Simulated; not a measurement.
Geometry relaxation of YZn₁₅Se₁₆ (part 4 of 4)

The same run, continued: YZn₁₅Se₁₆ (defect cell, 32 atoms in the cell); DFT PBEsol, scalar-relativistic, plane waves, PAW, spin-polarised; cutoff 420 eV, 2×2×2 k-mesh, Gaussian smearing of 0.02 eV, collinear spins. The structure derives from a Materials Project entry. It belongs to a series of runs on one base structure; here: Y_Zn, charge +0, atoms relaxed at the host's cell.

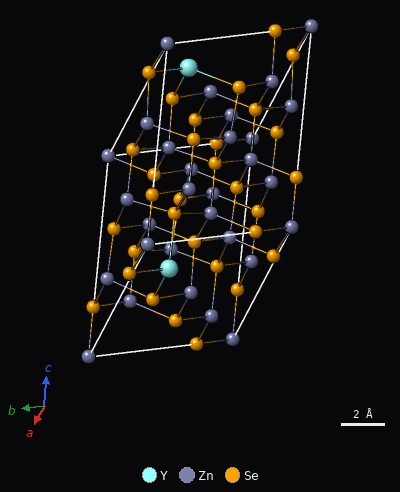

**Figure 1.** The geometry at step 4 of the log (ball-and-stick view of the cell of the calculation, seen at an oblique angle).

### Trajectory as extended XYZ, continued
```
32
Lattice="5.6332 -5.6332 5.6332 -5.6332 5.6332 5.6332 -5.6332 -5.6332 -5.6332" Properties=species:S:1:pos:R:3:forces:R:3 step=3 energy=-139817.33067
Y    -2.8166    2.8166    5.6332    0.0000   0.0000   0.0000
Zn   -5.5869   -2.8041    2.8630    0.0347   0.0236   0.0347
Zn   -2.8166   -2.8166    5.6332    0.0000   0.0000   0.0000
Zn   -5.6796   -5.5869   -5.6458   -0.0347   0.0347  -0.0236
Zn   -2.8041   -5.5869   -2.7703    0.0236   0.0347   0.0347
Zn   -5.6796    2.8292    2.7703   -0.0347   0.0236  -0.0347
Zn    2.8166   -2.8166    5.6332    0.0000   0.0000   0.0000
Zn   -0.0464   -5.6796    0.0126   -0.0347  -0.0347   0.0236
Zn    2.8041   -5.6796    2.8630   -0.0236  -0.0347   0.0347
Zn   -5.5869   -2.8292   -2.8630    0.0347  -0.0236  -0.0347
Zn    0.0464   -0.0464    5.6207    0.0347  -0.0347  -0.0236
Zn   -2.8166   -2.8166    0.0000    0.0000   0.0000   0.0000
Zn   -2.8292   -5.5869    2.7703   -0.0236   0.0347  -0.0347
Zn   -0.0464   -2.8292    2.8630   -0.0347  -0.0236   0.0347
Zn   -5.5869    0.0464    0.0126    0.0347   0.0347   0.0236
Zn   -2.8041   -0.0464    2.7703    0.0236  -0.0347  -0.0347
Se    1.2662   -1.2662    1.5505    0.0255  -0.0255  -0.0255
Se   -1.4273   -7.0605   -1.4147   -0.0249  -0.0249   0.0041
Se    1.4273   -7.0352    1.3893    0.0249  -0.0041  -0.0249
Se   -1.4273    1.4273    1.4147   -0.0249   0.0249  -0.0041
Se   -4.2313   -4.2060   -1.3893    0.0041   0.0249   0.0249
Se   -1.4020   -1.4273   -1.3893   -0.0041  -0.0249   0.0249
Se    1.4273   -1.4273    7.0479    0.0249  -0.0249  -0.0041
Se   -1.4020   -4.2060    1.3893   -0.0041   0.0249  -0.0249
Se    1.4273   -4.2060    4.2186    0.0249   0.0249   0.0041
Se   -6.8994   -1.2662   -1.5505   -0.0255  -0.0255   0.0255
Se   -1.2662    1.2662    7.1837   -0.0255   0.0255  -0.0255
Se   -4.2313   -1.4273    1.3893    0.0041  -0.0249  -0.0249
Se   -4.2060   -4.2313    4.2439    0.0249   0.0041   0.0249
Se   -1.4273   -1.4020    4.2439   -0.0249  -0.0041   0.0249
Se   -7.0605    1.4020    1.3893   -0.0249   0.0041  -0.0249
Se   -4.3671    1.2662    4.0828    0.0255   0.0255   0.0255
32
Lattice="5.6332 -5.6332 5.6332 -5.6332 5.6332 5.6332 -5.6332 -5.6332 -5.6332" Properties=species:S:1:pos:R:3:forces:R:3 step=4 energy=-139817.33480
Y    -2.8166    2.8166    5.6332    0.0000   0.0000   0.0000
Zn   -5.5816   -2.8040    2.8683    0.0136   0.0021   0.0136
Zn   -2.8166   -2.8166    5.6332    0.0000   0.0000   0.0000
Zn   -5.6849   -5.5816   -5.6458   -0.0136   0.0136  -0.0021
Zn   -2.8040   -5.5816   -2.7649    0.0021   0.0136   0.0136
Zn   -5.6849    2.8292    2.7649   -0.0136   0.0021  -0.0136
Zn    2.8166   -2.8166    5.6332    0.0000   0.0000   0.0000
Zn   -0.0517   -5.6849    0.0126   -0.0136  -0.0136   0.0021
Zn    2.8040   -5.6849    2.8683   -0.0021  -0.0136   0.0136
Zn   -5.5816   -2.8292   -2.8683    0.0136  -0.0021  -0.0136
Zn    0.0517   -0.0517    5.6207    0.0136  -0.0136  -0.0021
Zn   -2.8166   -2.8166    0.0000    0.0000   0.0000   0.0000
Zn   -2.8292   -5.5816    2.7649   -0.0021   0.0136  -0.0136
Zn   -0.0517   -2.8292    2.8683   -0.0136  -0.0021   0.0136
Zn   -5.5816    0.0517    0.0126    0.0136   0.0136   0.0021
Zn   -2.8040   -0.0517    2.7649    0.0021  -0.0136  -0.0136
Se    1.2662   -1.2662    1.5504    0.0113  -0.0113  -0.0113
Se   -1.4315   -7.0648   -1.4155    0.0046   0.0046  -0.0034
Se    1.4315   -7.0344    1.3851   -0.0046   0.0034   0.0046
Se   -1.4315    1.4315    1.4155    0.0046  -0.0046   0.0034
Se   -4.2321   -4.2017   -1.3851   -0.0034  -0.0046  -0.0046
Se   -1.4012   -1.4315   -1.3851    0.0034   0.0046  -0.0046
Se    1.4315   -1.4315    7.0487   -0.0046   0.0046   0.0034
Se   -1.4012   -4.2017    1.3851    0.0034  -0.0046   0.0046
Se    1.4315   -4.2017    4.2178   -0.0046  -0.0046  -0.0034
Se   -6.8995   -1.2662   -1.5504   -0.0113  -0.0113   0.0113
Se   -1.2662    1.2662    7.1837   -0.0113   0.0113  -0.0113
Se   -4.2321   -1.4315    1.3851   -0.0034   0.0046   0.0046
Se   -4.2017   -4.2321    4.2482   -0.0046  -0.0034  -0.0046
Se   -1.4315   -1.4012    4.2482    0.0046   0.0034  -0.0046
Se   -7.0648    1.4012    1.3851    0.0046  -0.0034   0.0046
Se   -4.3670    1.2662    4.0828    0.0113   0.0113   0.0113
```

### Key numbers

| quantity | value |
| --- | --- |
| outcome | converged |
| electrons treated | 447 |
| free energy | −139817.3348 eV |
| Fermi energy | 9.832 eV |
| gap on the k-point mesh | none (metallic) |
| net moment of the cell | 1.00 μB |
| integrated absolute moment | 1.03 μB |
| final volume | 715.05 Å³ |
| largest force (length of the vector) at the end | 0.020 eV/Å |
| hardware | 8 threads of Arm Neoverse V1, 24 GiB of memory available, shared host |
| wall time | 3.2 min (CPU time 25 min) |
| peak memory | 3.9 GiB |
